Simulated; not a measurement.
System: ZrO2, space group I4_1/amd, 6 atoms in the primitive cell.

```xyz
6
Lattice="-2.0076 2.0076 5.3459 2.0076 -2.0076 5.3459 2.0076 2.0076 -5.3459" Properties=species:S:1:pos:R:3 pbc="T T T"
Zr    0.0000    2.0076    2.6729
Zr    0.0000    0.0000    0.0000
O     0.0000    2.0076    0.5174
O     0.0000    2.0076    4.8285
O     0.0000    0.0000    2.1555
O     0.0000    0.0000    8.5362
```

Level of theory: PBEsol, built-in PAW, spin-orbit coupling, no magnetisation, 7×7×7 k mesh, 420 eV cutoff, Fermi-Dirac smearing of 0.05 eV.

What will the band structure look like? The path is Γ–X–Y–Σ–Γ–Z–Σ1–N–P–Y1–Z|X–P.

A wide-gap semiconductor or insulator. The gap along this path is 3.87 eV and indirect, from the valence-band top at Z to the conduction-band bottom at Γ; the smallest direct gap is 4.06 eV, between Γ and Z. At X the top valence band lies only 0.06 eV lower. The top valence band spans 0.4 eV and the lowest conduction band 1.5 eV. The direct gaps are 5.52 eV at P, 5.56 eV at N and 4.37 eV at Z.

The PAW data sets were made with another functional. LDA, GGA and most meta-GGA functionals understate gaps. The usual form of ZrO2 is monoclinic. In reduced coordinates of the cell that was run, X is (−0.5, 0.5, 0), Y is (−0.5, 0.5, −0.071), Σ is (−0.285, 0.285, −0.285), Z is (0.5, 0.5, −0.5), Σ1 is (0.285, 0.715, −0.715), N is (0, 0.5, −0.5), P is (−0.25, 0.75, −0.25) and Y1 is (0.071, 0.929, −0.5).

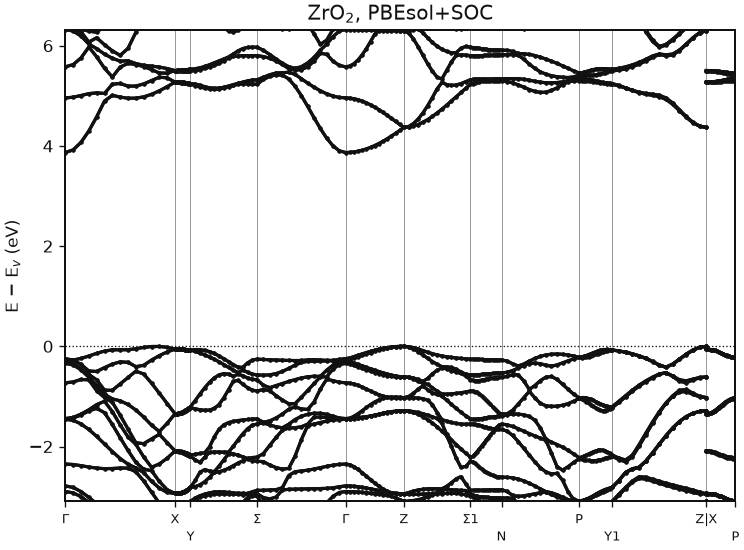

Band structure. Energies are counted from the top of the valence band.

Run time: the PBEsol band structure with spin-orbit coupling behind this (6 atoms in its input) took 89 s of wall time on 2 threads of Intel Xeon at 2.1 GHz (Emerald Rapids), with a peak memory of 1 GiB. Launch command: `dft run input.yaml --threads 2 --pin off --max-ram 5632MiB --backend cpu --events-out ev --progress --plain --runs-dir out`. The host was shared with other jobs. The program was a development build.
